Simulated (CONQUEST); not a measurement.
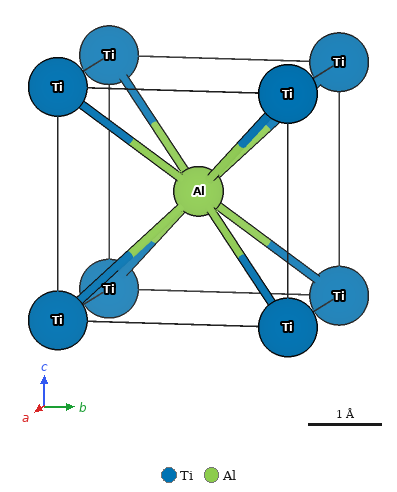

**Figure 1.** The structure as given in the input (ball-and-stick view of the cell of the calculation, seen slightly off an axis). Near neighbours in the crystal (not all of them lie inside the picture): Ti has 8 Al at 2.82 Å; Al has 8 Ti at 2.82 Å.

## Run report: TiAl, density-of-states run

- system: TiAl (Pm-3m, 2 atoms in the cell)
- method: Kohn-Sham DFT of a periodic cell, PBE, PseudoDojo NC PBE, no spin polarisation (CONQUEST 1.3)

The structure derives from a Materials Project entry. The geometry was changed: volume scaled by 1.08.

Input file:
```
IO.Title TiAl
IO.Coordinates coords.dat
IO.FractionalAtomicCoords T
IO.Iprint 2
IO.Iprint_init 1
General.NumberOfSpecies 2
General.PseudopotentialType hamann
AtomMove.TypeOfRun static
AtomMove.FullStress T
Grid.GridCutoff 150
DM.SolutionMethod diagon
Diag.MPMesh T
Diag.GammaCentred T
Diag.MPMeshX 6
Diag.MPMeshY 6
Diag.MPMeshZ 6
Diag.kT 0.00036749
minE.SCTolerance 1e-6
Diag.SmearingType 1
Diag.MPOrder 2
SC.MaxIters 100
IO.AtomChargeOutput T
SC.KerkerPreCondition T
IO.writeDOS T
IO.write_proj_DOS T
%block ChemicalSpeciesLabel
1 47.880 Ti
2 26.980 Al
%endblock
```

Machine: 1 thread of Intel Xeon (Sapphire Rapids), 16 GiB of memory available, shared host.

Run as:
```bash
Conquest, then PostProcessCQ with the Process lines added to Conquest_input
```

Output:
```
Simulation cell dimensions:     6.1637 a0 x     6.1637 a0 x     6.1637 a0

      Atomic coordinates (a0)
         Atom         X         Y         Z  Species
            1    0.0000    0.0000    0.0000        1
            2    3.0818    3.0818    3.0818        2

         Monkhorst-Pack mesh:   6 x   6 x   6 gamma-centred
        This calculation includes non-local pseudopotentials,
         with a maximum core radius of      8.23709393

    Job title: TiAl
    Job to be run: static calculation

    Ground state search:
      Support functions represented with PAO basis
      1:1 PAO to SF mapping
      Non-spin-polarised electrons
      Solving for the K matrix using diagonalisation
      Using order  2 Methfessel-Paxton smearing

    Integration grid size:     36 x   36 x   36

    Integration grid spacing:  0.171 a0 x 0.171 a0 x 0.171 a0

    Number of species:  2
    --------------------------------------------------------
    |   #  mass (au)  Charge (e)  SF Rad (a0)  NSF  Label  |
    --------------------------------------------------------
    |   1     47.880      12.000        8.561   19  Ti     |
    |   2     26.980       3.000        8.561   13  Al     |
    --------------------------------------------------------
          SCF tolerance:                 0.00000100
          SCF iterations:               100

    The functional used will be GGA PBE96

           radial cut-off to be used is taken to be max PAO cut-off radius for this species:    8.226919

           greatest ang. mom. for making density from PAOs:  2

           radial cut-off to be used is taken to be max PAO cut-off radius for this species:    8.237094

           greatest ang. mom. for making density from PAOs:  2
    Minimum blocs/proc is      729. Maximum blocs/proc is      729
    set_atom_dens: In set_atomic_density, electrons :      15.000000000000
 matrix_size & matrix_size_padH =           32          32

    Screened ion int: energy:     -47.073376126823 Ha

    new_SC_potl: Starting.  Tolerance:  0.10000E-05

    PulayMixSC: Starting Pulay mixing, A_up =  0.500 A_dn =  0.500
    PulayMixSC: Spin non-polarised calculation.
    PulayMixSC: with Kerker preconditioning, q0 =  0.100
          Proc:     0 findFermi_fixspin: Warning! Diag.NElecLess >= total number of electrons for spin channel  1 setting it equal to number of electrons, but this is slow and you may want to change it to something smaller.
          Harris-Foulkes Energy            :       -61.682829322319805 Ha
          GroundState Energy (kT --> 0)    :       -61.682831368826598 Ha
          Free Energy (E-TS)               :       -61.682832050995529 Ha
          DFT Total Energy                 :       -61.671204859184996 Ha
          Total number of electrons        :        14.999999999999439
    PulayMixSC: Pulay iteration     1 residual:              0.45213E-02
          Proc:     0 findFermi_fixspin: Warning! Diag.NElecLess >= total number of electrons for spin channel  1 setting it equal to number of electrons, but this is slow and you may want to change it to something smaller.
          Harris-Foulkes Energy            :       -61.679603011345037 Ha
          GroundState Energy (kT --> 0)    :       -61.679605424185134 Ha
          Free Energy (E-TS)               :       -61.679606228465168 Ha
          DFT Total Energy                 :       -61.676493893708816 Ha
          Total number of electrons        :        15.000024409813248
    PulayMixSC: Pulay iteration     2 residual:              0.24981E-02
          Proc:     0 findFermi_fixspin: Warning! Diag.NElecLess >= total number of electrons for spin channel  1 setting it equal to number of electrons, but this is slow and you may want to change it to something smaller.
          Harris-Foulkes Energy            :       -61.678743167724427 Ha
          GroundState Energy (kT --> 0)    :       -61.678745338071941 Ha
          Free Energy (E-TS)               :       -61.678746061521110 Ha
          DFT Total Energy                 :       -61.678359935490235 Ha
          Total number of electrons        :        15.000034906648855
    PulayMixSC: Pulay iteration     3 residual:              0.11947E-02
          Proc:     0 findFermi_fixspin: Warning! Diag.NElecLess >= total number of electrons for spin channel  1 setting it equal to number of electrons, but this is slow and you may want to change it to something smaller.
          Harris-Foulkes Energy            :       -61.678527117742711 Ha
          GroundState Energy (kT --> 0)    :       -61.678529288177927 Ha
          Free Energy (E-TS)               :       -61.678530011656335 Ha
          DFT Total Energy                 :       -61.678525870106377 Ha
          Total number of electrons        :        15.000047152771591
    PulayMixSC: Pulay iteration     4 residual:              0.76649E-04
          Proc:     0 findFermi_fixspin: Warning! Diag.NElecLess >= total number of electrons for spin channel  1 setting it equal to number of electrons, but this is slow and you may want to change it to something smaller.
          Harris-Foulkes Energy            :       -61.678526646050997 Ha
          GroundState Energy (kT --> 0)    :       -61.678528816757364 Ha
          Free Energy (E-TS)               :       -61.678529540326153 Ha
          DFT Total Energy                 :       -61.678526610632460 Ha
          Total number of electrons        :        15.000046061453956
    PulayMixSC: Pulay iteration     5 residual:              0.16169E-04
          Proc:     0 findFermi_fixspin: Warning! Diag.NElecLess >= total number of electrons for spin channel  1 setting it equal to number of electrons, but this is slow and you may want to change it to something smaller.
          Harris-Foulkes Energy            :       -61.678526484854601 Ha
          GroundState Energy (kT --> 0)    :       -61.678528655498177 Ha
          Free Energy (E-TS)               :       -61.678529379046033 Ha
          DFT Total Energy                 :       -61.678526484269668 Ha
          Total number of electrons        :        15.000047238413691
    PulayMixSC: Pulay iteration     6 residual:              0.33626E-05
          Proc:     0 findFermi_fixspin: Warning! Diag.NElecLess >= total number of electrons for spin channel  1 setting it equal to number of electrons, but this is slow and you may want to change it to something smaller.
          Harris-Foulkes Energy            :       -61.678526342004425 Ha
          GroundState Energy (kT --> 0)    :       -61.678528512582055 Ha
          Free Energy (E-TS)               :       -61.678529236107927 Ha
          DFT Total Energy                 :       -61.678526341990036 Ha
          Total number of electrons        :        15.000048047578002
    PulayMixSC: Pulay iteration     7 residual:              0.11464E-06
    PulayMixSC: Reached SCF tolerance of  0.11464E-06 after      7 iterations
      | Number of electrons      =        15.000048
      |* band energy as 2Tr[K.H] =       -15.903052359395417 Ha
      |  screened ion-ion energy =       -47.073376126822737 Ha
      |  Ha correction           =         0.282322346060606 Ha
      |  XC correction           =         1.015579909005316 Ha
      | GS Energy with kT -> 0   =       -61.678528512582055 Ha
      | Free Energy as E-TS      =       -61.678529236107927 Ha
      |* Harris-Foulkes energy   =       -61.678526342004425 Ha
      |* DFT total energy        =       -61.678526341990036 Ha
      |  estimated accuracy      =        -0.000000000014388 Ha
          Proc:     0 findFermi_fixspin: Warning! Diag.NElecLess >= total number of electrons for spin channel  1 setting it equal to number of electrons, but this is slow and you may want to change it to something smaller.
    get_E_and_F: Change in energy during last step of electronic optimisation:  0.14285E-06

    BIBLIOGRAPHY: Please consider citing the following references in the conquest.bib file

    CONQUEST:         Bowler2002pt, Miyazaki2004, Nakata2020
    Basis:            Bowler2019
    DM:               Bowler:2006xr
    Pseudopotentials: Hamann2013, Bowler2019
    XC functional:    Perdew1996
```

File coords.dat:
```
    6.1636701596     0.0000000000     0.0000000000
    0.0000000000     6.1636701596     0.0000000000
    0.0000000000     0.0000000000     6.1636701596
2
  0.0000000000   0.0000000000   0.0000000000 1 T T T
  0.5000000000   0.5000000000   0.5000000000 2 T T T
```

File PostProcessCQ.log:
```
CONQUEST charge density conversion and STM image simulation

D. R. Bowler (UCL) and A. Nakata (NIMS)

  Creating projected density of states (pDOS); also generating DOS

  Calculating density of states (DOS)
    Reading k-points from eigenvalues file, not setting from input file
    Fermi level:     -0.23869 Ha   (=    -6.495 eV)
  Reading bands between   -0.100E+13Ha and    0.100E+13Ha
  Bands     1 to    32 were written out by CONQUEST
  DOS lower limit set by user:     -0.68870 Ha
  DOS upper limit set by user:      0.11130 Ha
  Sigma set by user:     0.003000 Ha
  Dividing DOS into   301 bins of width     0.002747 Ha
 iDOS_low is    3.9999999992000128
  DOS between      -0.701 Ha and Ef integrates to        7.000 electrons
  DOS between      -0.701 Ha and       0.123 Ha integrates to       21.221 electrons

  Calculating projected density of states (DOS)
    Resolving in l
    Producing pDOS for all atoms in cell
  Opening block file: hilbert_make_blk.dat
  Original run on        1 processors
  Results of integrating pDOS between      -0.701 and       0.123 Ha (electrons per atom).
       Atom       Total        l=0        l=1        l=2
          1       3.953      0.047      0.819      3.087
          2       3.047      0.700      1.724      0.624
  Integrated pDOS:       7.000 electrons
```

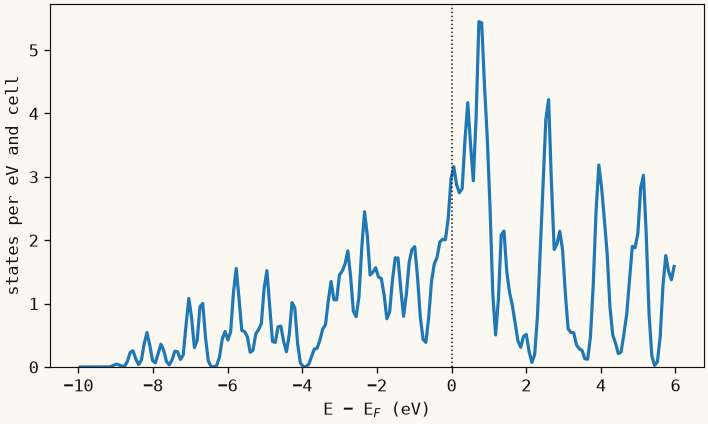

**Figure 2.** Density of states from the levels on the mesh of the run, whose fine structure reflects that mesh, with energies from the Fermi level of the run. At the top of the window the curve may fall because the computed bands end.

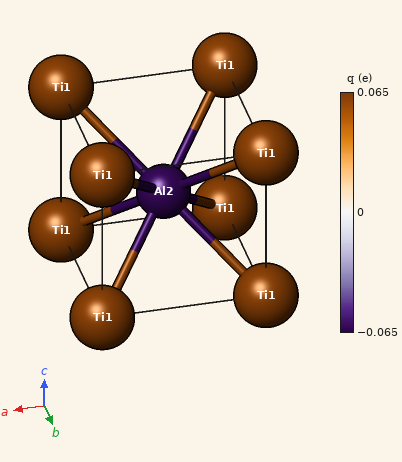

**Figure 3.** Mulliken charges, as the colour of each atom (ball-and-stick view of the cell of the calculation, seen at an oblique angle; atoms are numbered from 1 in the order of the input). By element: Ti +0.06 and Al −0.06 e.

Results in brief:

| quantity | value |
| --- | --- |
| outcome | converged |
| space group (tolerance 0.01 Å) | Pm-3m (221) |
| electrons treated | 15 |
| free energy | −1678.3583 eV |
| Fermi energy of the self-consistent step | −6.495 eV |
| gap on the k-point mesh | none (metallic) |
| wall time | 60 s |
| peak memory | 0.52 GiB |

Settings noted for this run: SC.KerkerPreCondition set to T.
